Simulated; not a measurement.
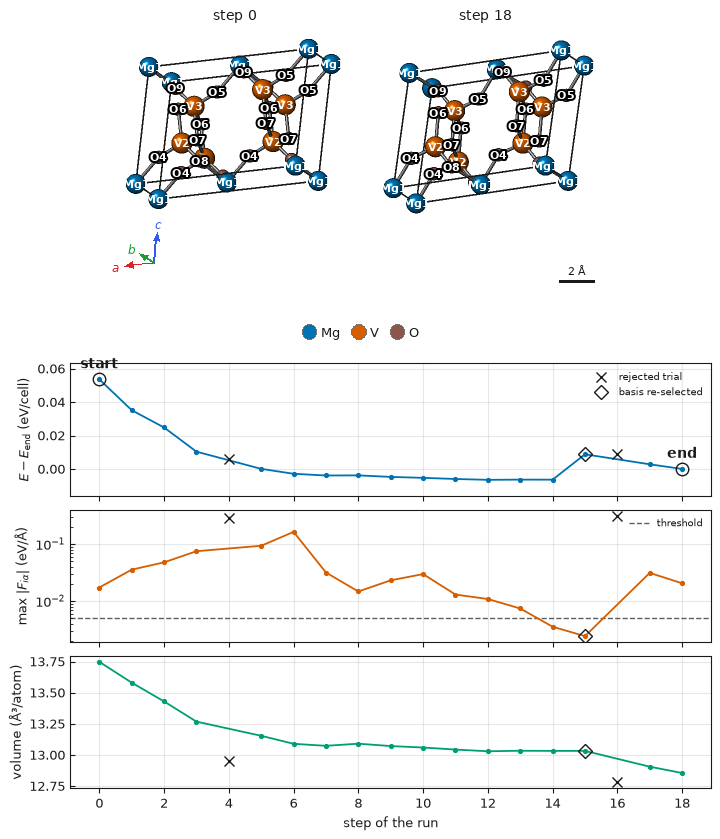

First and last geometry of a relaxation of crystalline MgV$_{2}$O$_{6}$ (set up in C2/m), with the history of the run. The picture is a ball-and-stick view of the conventional cell (2 times the calculation's cell), seen from a free direction. Lengths and directions refer to the drawn axes.

Case: relaxed again under DFT PBE+D3(BJ), scalar-relativistic, plane waves, PAW.

Theory: DFT PBE+D3(BJ), scalar-relativistic, plane waves, PAW.

Input file:
```yaml
crystal:
  lattice:
    - [5.0099422215, -1.739799406, 0.6841928657]
    - [5.0099422215, 1.739799406, 0.6841928657]
    - [-1.7738955439, 0.0, 6.8552965514]
  atoms:
    - { symbol: Mg, position: [0.0, 0.0, 0.0] }
    - { symbol: V, position: [0.7370165148, 0.7370165148, 0.3082340952] }
    - { symbol: V, position: [0.2629834852, 0.2629834852, 0.6917659048] }
    - { symbol: O, position: [0.8745140285, 0.8745140285, 0.2069831121] }
    - { symbol: O, position: [0.1254859715, 0.1254859715, 0.7930168879] }
    - { symbol: O, position: [0.7837030787, 0.7837030787, 0.604361378] }
    - { symbol: O, position: [0.2162969213, 0.2162969213, 0.395638622] }
    - { symbol: O, position: [0.606794683, 0.606794683, 0.13500468] }
    - { symbol: O, position: [0.393205317, 0.393205317, 0.86499532] }
basis:
  ecutwfc: 420
kpoints:
  mp_grid: { grid: [8, 8, 4] }
hamiltonian:
  xc: pbe
  dispersion: d3bj
scf:
  occupations: { method: gaussian, width: 0.02 }
output:
  forces: true
  stress: true
  eigenvalues: true
relax:
  adjacent_minimum: "off"
  f_tol: 0.005
  max_steps: 50
  cell: { stress_tol: 0.05 }
```

Command:
```bash
dft run input.yaml --threads 2 --pin off --max-ram 5120MiB --backend cpu --events-out ev --progress --plain --runs-dir out
```

Did the run converge, and what did it change?

The run was cut off at its time limit before it had confirmed the relaxation, so the last structure need not be the relaxed one. The largest moves relative to the cell, 0.37 Å, are those of O4 and O5. O4 goes along [1 0 1]. Largest moves by element: O 0.37 Å, V 0.18 Å. Mg stays in place. The drawn cell changes as follows: a 10.113 → 9.630 Å (−4.8 %), b 3.480 → 3.496 Å (+0.5 %), c 7.081 → 6.983 Å (−1.4 %), β 96.7° → 100.2°; the volume changes by −6.5 %. Some distances before and after: V2–O6 2.095 → 2.058 Å, Mg1–O4 2.048 → 2.027 Å, Mg1–O8 2.206 → 2.200 Å, V2–O7 1.867 → 1.862 Å. Among the angles between lasting bonds that change: Mg1–O5–V3 160.5° → 142.8°, O7–V3–O9 142.3° → 137.3°, O5–V3–O7 109.6° → 114.2°. The space group stays C2/m (No. 12). Over 15 accepted moves (18 points after the start) the energy falls by 53.6 meV per cell of the calculation. The largest force component goes from 0.017 to 0.021 eV/Å. The pressure goes from −1.92 to 0.11 GPa. The line search rejected the trial steps at points 4, 16 of the run, counted from 0. The SCF was repeated once at an unchanged geometry on a basis and grid sized afresh for the cell, which shifted the energy by 15.2 meV per cell of the calculation at most.

Run time: the PBE+D3(BJ) cell relaxation behind this (9 atoms in its input) was stopped at its time limit after 9.2 min of wall time on 2 threads of Arm Neoverse N1, with a peak memory of 0.62 GiB. The host was shared with other jobs. The program was a development build.
